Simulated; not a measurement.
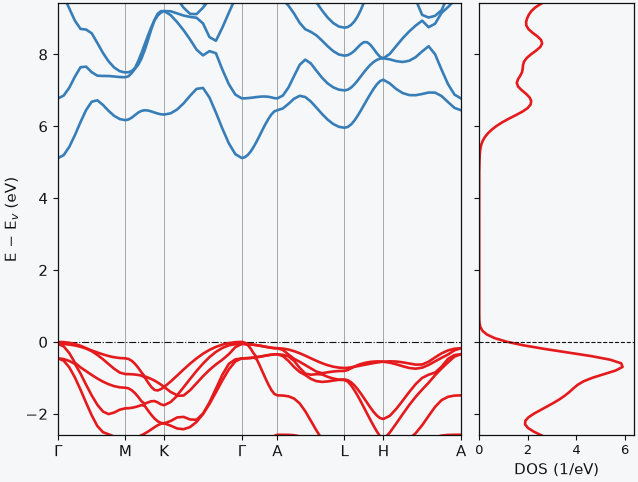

Band structure and density of states. Energies are counted from the top of the valence band. The path runs straight from each named point to the next. The DOS curve is built from the levels of the k mesh with Gaussians 0.55 eV wide, which also blur the band edges; ripples of that width can come from the mesh.

Which system does the plot belong to?
A. Zn$_{2}$SeS, space group P-4m2, 4 atoms in the cell (a = 3.909 Å, c = 5.522 Å (tetragonal axes)); LDA
B. TiAl$_{3}$, space group I4/mmm, 4 atoms in the primitive cell (a = 3.822 Å, c = 8.561 Å (tetragonal axes)); revPBE
C. CdI2-type MgBr$_{2}$, space group P-3m1, 3 atoms in the cell (a = 3.810 Å, c = 6.260 Å (hexagonal axes)); r2SCAN

C. An insulator. The gap along this path is 5.12 eV and direct: both edges lie at Γ. The top valence level at Γ is a single band, not degenerate (spin aside). The next level lies only 0.06 eV lower. The top valence band spans 1.3 eV and the lowest conduction band 2.2 eV. A hexagonal (primitive) lattice: the path Γ–M–K–Γ–A–L–H–A runs through the special points of its Brillouin zone.

Level of theory: r2SCAN, all-electron LAPW, no spin polarisation, no spin-orbit coupling, 8×8×5 k mesh.

The cell's inner coordinates are idealised or old. Spin-orbit coupling is left out, which matters for Br. LDA, GGA and most meta-GGA functionals understate gaps.

Wall times: r2SCAN band structure (3 atoms), 6.6 s on 2 threads of Intel Xeon 6975P-C (Granite Rapids); revPBE band structure (4 atoms), 7.6 s on one thread of Intel Xeon at 2.3 GHz; LDA band structure (4 atoms), 24 s on 2 threads of Arm Neoverse V1. The times give a sense of scale, and aren't a controlled comparison. The hosts were shared with other jobs. The program was a development build.
